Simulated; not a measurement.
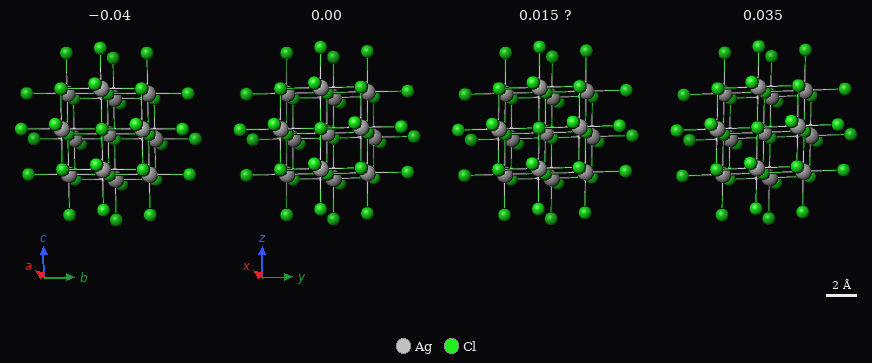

Energy scan for crystalline AgCl (Fm-3m), in which the cell is strained in shear in the yz plane, with the atoms kept at their fractional coordinates. x, y and z are the Cartesian axes of the input. The picture is a ball-and-stick view of the conventional cell (4 times the calculation's cell), seen along the a axis, with a slight tilt. Lengths and directions refer to the drawn axes.

These are results of DFT r2SCAN, scalar-relativistic, plane waves, PAW, not measurements. (plane-wave cutoff 500 eV; k-point mesh 8 × 8 × 8; occupations gaussian; smearing width 0.05 eV; no spin polarisation). Energies (free energies at the smearing named) are counted from the cell as listed in its source, which wasn't relaxed.

```csv
engineering shear strain,E − E(ref) (meV/atom)
−0.040,0.61
−0.020,0.15
0.000,0.00
0.005,0.01
0.010,0.04
0.015,?
0.025,0.24
0.030,0.34
0.035,0.46
```

Q: One row is withheld. What is its energy?

A: A straight line between the two neighbours gives 0.11 meV/atom. A cubic through the four nearest rows (0.005, 0.010, 0.025, 0.030) gives, with Lagrange weights, (−0.3000)(0.01) + (1.0000)(0.04) + (0.5000)(0.24) + (−0.2000)(0.34) = 0.09 meV/atom. The calculation gives 0.08 meV/atom, so the cubic is 0.01 meV/atom too high and the straight line 0.03 meV/atom too high, as the curve bends upwards here.

The whole profile:

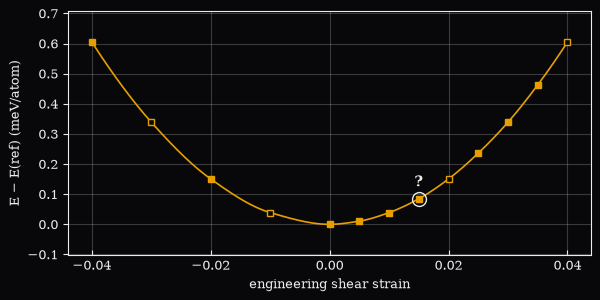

Cost: 9 of the runs behind this (r2SCAN single point; inputs of 2 atoms) took 4.8 to 14 s of wall time each (median 11 s), on one thread of Arm Neoverse V1. Launch command: `dft run input.yaml --threads 1 --pin off --max-ram 2560MiB --backend cpu --events-out ev --progress --plain --runs-dir out`. The hosts were shared, and the program was a development build.
